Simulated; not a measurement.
System: CO$_{2}$, space group I-42d (No. 122), 6 atoms in the primitive cell, relaxed with r2SCAN; a = 3.910 Å, c = 5.935 Å (tetragonal axes). Starting point: PBE, built-in PAW set, no spin polarisation, no spin-orbit coupling, 6×6×6 k mesh, 420 eV cutoff, fixed occupations. Many-body step: G0W0 with empty bands 135, screening cutoff 120 eV and frequency treatment contour deformation.

In PBE the smallest gap over these k points is 7.81 eV, with direct gaps of 8.22 eV at Γ, 8.50 eV at N and 9.11 eV at Z.

> What does G0W0 give?

Over the k points that were corrected, the smallest gap goes from 7.81 eV in PBE (N to Γ) to 10.68 eV in G0W0 (N to Γ), a change of +2.87 eV (+37 %). Counted from the valence top, the lowest empty level moves by +2.87 eV at Γ, +3.22 eV at N and +3.09 eV at Z; over the 28 points that were corrected the shifts run from +2.87 to +3.42 eV: a spread of 0.55 eV on a mean of 3.19 eV, so one scissor shift doesn't describe this level. The top filled level also moves against the valence top, by −0.13 eV at (0.17, 0.17, 0.33). The quasiparticle weight (renormalisation factor) lies between 0.81 and 0.84 for the top filled and first empty levels.

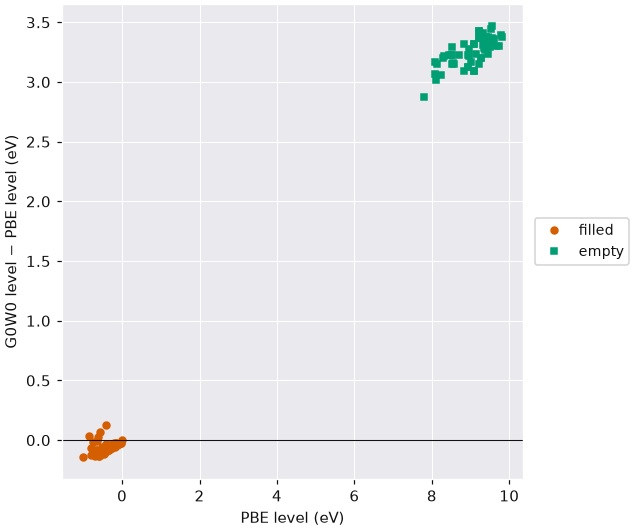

Change of each level from PBE to G0W0 against its PBE energy, both sets counted from their own valence top.

```
k point  PBE direct gap (eV)  G0W0 direct gap (eV)
      Γ                 8.22                 10.96
      N                 8.50                 11.72
      Z                 9.11                 12.23
```

Bands, cutoffs and mesh are finite, so these values aren't at the basis limit.
